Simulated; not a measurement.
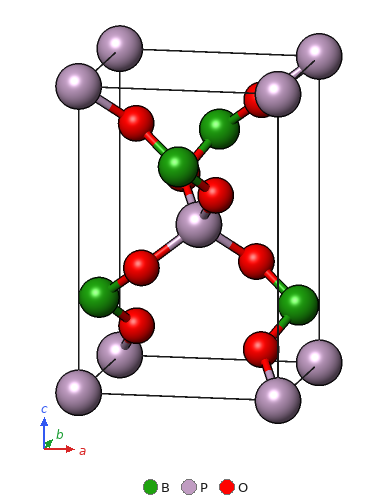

Figure: ball-and-stick view slightly off an axis. The conventional unit cell is drawn as a box.

Bond cut-offs: B–O up to 1.74 Å, O–P up to 2.01 Å (cut-off distances).

The composition is BPO4.

Describe the environment of the O atoms.

One B and one P in a bent arrangement.

How far does the bonding extend?

The bonds build a three-dimensional framework.

The initial geometry was a structure as deposited in the Crystallography Open Database. Earlier steps of the study may have refined or changed the cell and positions. It went into a calculation with the program.

At this level of theory the cell isn't at rest (compressed, at 8 GPa and force components up to 0.9 eV/Å), so its distances can differ from those at equilibrium, the more so the softer the solid.

The PBE single point behind this (18 atoms in its input) took 3 s on 4 threads of Arm Neoverse N1, with a peak memory of 0.5 GiB. The host was shared, so the time is rough. The program was a development build.
